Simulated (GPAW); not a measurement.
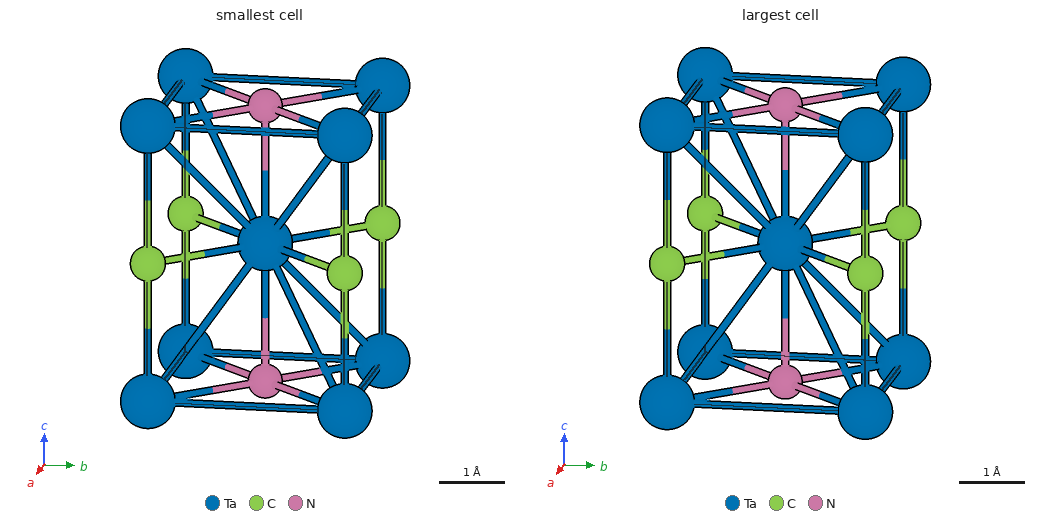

Ta₂CN, space group P4/mmm (No. 123), relaxed (cell and atoms, zero pressure) with five choices of dispersion term on top of PBEsol; the smallest and the largest of the relaxed conventional cells are drawn to one scale (sticks follow a distance rule). The start was a structure listed in the Materials Project. It needn't be the stable form of this composition.

Alike in all runs: GPAW 26.7.0; functional PBEsol; potentials PAW data sets generated in the run's folder for this functional; cutoff 800 eV; k mesh 6 × 6 × 5 on the run's cell of 4 atoms; occupations fermi-dirac, width 0.05 eV; no spin polarisation; no spin-orbit coupling. All runs are metallic.

| level | volume (Å³/atom) | a (Å) | c (Å) |
| --- | --- | --- | --- |
| none | 10.71 | 3.113 | 4.421 |
| D3(BJ)-ATM | 10.54 | 3.097 | 4.398 |
| D3 | 10.55 | 3.097 | 4.398 |
| D4 | ? | ? | ? |
| D3(BJ) | 10.50 | 3.092 | 4.391 |

What does D4 give?

Answer. Volume 10.63 Å³/atom; a 3.105 Å; c 4.410 Å. That is between D3 and none in volume.

Order the levels by the relaxed volume, smallest first.

Answer. D3(BJ) (10.50 Å³/atom), D3(BJ)-ATM (10.54 Å³/atom), D3 (10.55 Å³/atom), D4 (10.63 Å³/atom), none (10.71 Å³/atom). Rows within a few tenths of a per cent can't be told apart.

Caveat: later steps reuse the first step's grids; pairwise dispersion terms can overbind metals strongly; spin-orbit coupling is left out, which matters for Ta, if less for volumes and forces than for levels.

Cost: 5 timed runs behind this (inputs of 4 atoms) took 3 to 3.5 min of wall time each (median 3.4 min), on one thread of Intel Xeon Platinum 8259CL (Skylake/Cascade Lake). Of these: PBEsol+D3(BJ) cell relaxation, 3 min; PBEsol+D3 cell relaxation, 3.4 min; PBEsol cell relaxation, 3.4 min; PBEsol+D4 cell relaxation, 3.5 min. This isn't a like-for-like benchmark. The hosts were shared with other jobs.
